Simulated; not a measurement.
Take the following structure.

```cif
data_structure
_symmetry_space_group_name_H-M 'P 63/m m c'
_symmetry_Int_Tables_number 194
_cell_length_a 2.4424
_cell_length_b 2.4424
_cell_length_c 8.7170
_cell_angle_alpha 90.000
_cell_angle_beta 90.000
_cell_angle_gamma 120.000
_cell_volume 45.03
loop_
_atom_site_label
_atom_site_type_symbol
_atom_site_symmetry_multiplicity
_atom_site_Wyckoff_symbol
_atom_site_fract_x
_atom_site_fract_y
_atom_site_fract_z
_atom_site_occupancy
Cu1 Cu 2 a 0.00000 0.00000 0.00000 1
Cu2 Cu 2 c 0.33333 0.66667 0.25000 1
```

Interpret the file: composition, symmetry and coordination.

Answer. The element is copper. Space group: P6_3/mmc (No. 194). Lattice: primitive hexagonal. Prototype: double hexagonal close-packed (α-La type). The cell holds four atoms. The Cu atoms are each bonded to twelve Cu at 2.44 to 2.60 Å. The bonds build a three-dimensional framework.

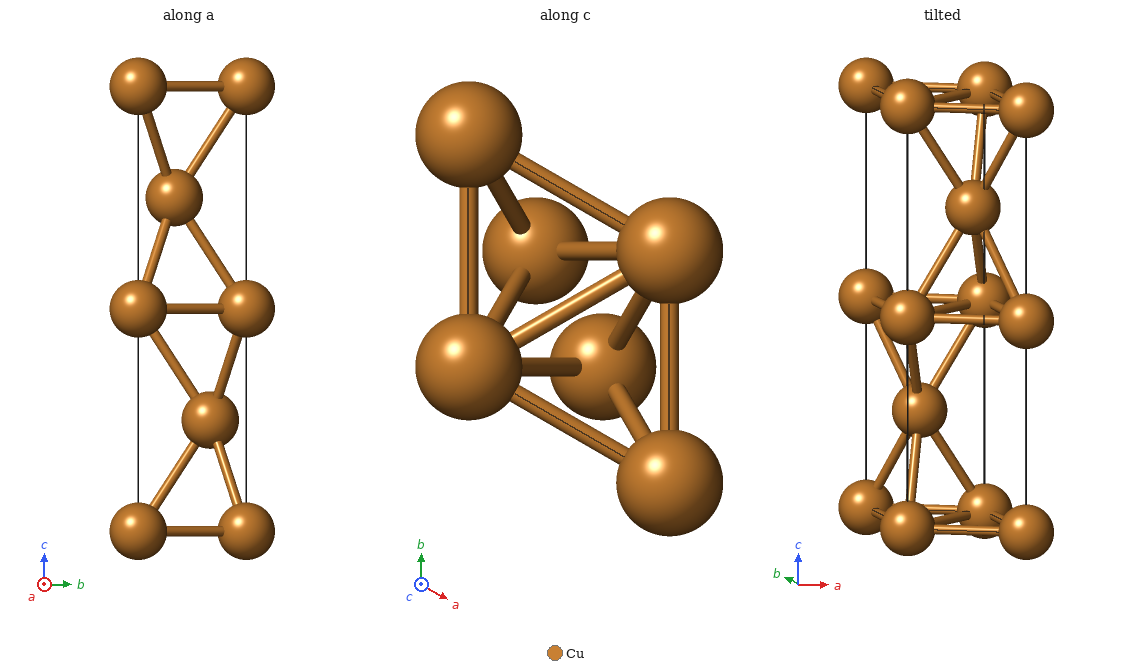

Ball-and-stick drawing of the structure, looking along the a axis, along the c axis and slightly off an axis. The lines enclose the conventional unit cell; boundary atoms appear with their images.

Its origin is a structure listed in the Materials Project. The cell was then strained or its atoms displaced on purpose. It went into a calculation with the program.

At this level of theory the cell isn't at rest (compressed, at 11 GPa), so its distances can differ from those at equilibrium, the more so the softer the solid.

Run time: the PBE single point behind this (4 atoms in its input) needed 31 s on one thread (processor not recorded). Command: `dft run input.yaml --threads 1 --pin off --max-ram 1331MiB --backend cpu --events-out ev --progress --plain --runs-dir out`. The program was a development build.
